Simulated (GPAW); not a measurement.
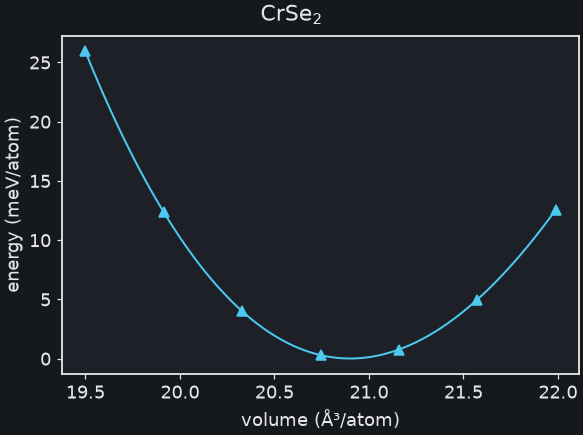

The plot gives the computed energy against volume for CrSe₂, space group P-3m1 (No. 164).

Structure:
```cif
data_structure
_symmetry_space_group_name_H-M 'P 1'
_symmetry_Int_Tables_number 1
_cell_length_a 3.5281
_cell_length_b 3.5281
_cell_length_c 5.7730
_cell_angle_alpha 90.000
_cell_angle_beta 90.000
_cell_angle_gamma 120.000
_cell_volume 62.23
loop_
_atom_site_label
_atom_site_type_symbol
_atom_site_fract_x
_atom_site_fract_y
_atom_site_fract_z
_atom_site_occupancy
Se1 Se 0.33333 0.66667 0.24715 1
Se2 Se 0.66667 0.33333 0.75285 1
Cr1 Cr 0.00000 0.00000 0.00000 1
```

Computed with GPAW 26.7.0: PAW DFT in plane waves, on a grid or in atomic orbitals, collinear spins; energies at scaled volumes of the given cell, shape and fractions fixed, counted from the fit's minimum, third-order Birch-Murnaghan fit. Level: PBE, collinear spin.

k mesh 9×9×5; occupations Fermi–Dirac; smearing width 0.05 eV; potentials GPAW PAW data sets (gpaw data 1.2.1); wave cutoff 600 eV; program settings basis pw.

This calculation gives: equilibrium volume 20.90 Å³/atom and bulk modulus 77.9 GPa.

Now the level changes from PBE to vdW-DF-cx. The second calculation uses k mesh 5×5×3. What happens?

The equilibrium volume falls from 20.90 to 20.42 Å³/atom (−2.3 %) and the bulk modulus rises from 77.9 to 84.9 GPa (+9.0 %).

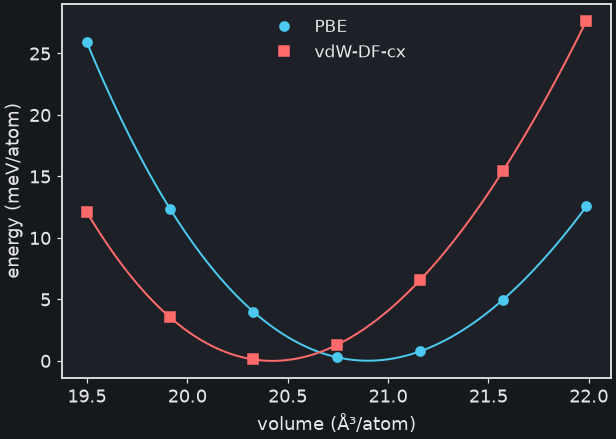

The two results together.

For PBE, limits of the calculation: shape and atomic fractions are frozen while scaling, which makes layered, chain and framework solids too stiff.

For vdW-DF-cx, limits of the calculation: coarse k mesh; shape and atomic fractions are frozen while scaling, which makes layered, chain and framework solids too stiff.

V0 and the bulk modulus come from third-order Birch–Murnaghan fits.

Wall-clock times with 3 atoms in the input: vdW-DF-cx equation of state, 2.4 min; PBE equation of state, 8.7 min. They ran on one thread of Arm Neoverse V2. Each time covers all that its run computed. The hosts were shared, so the times are rough.
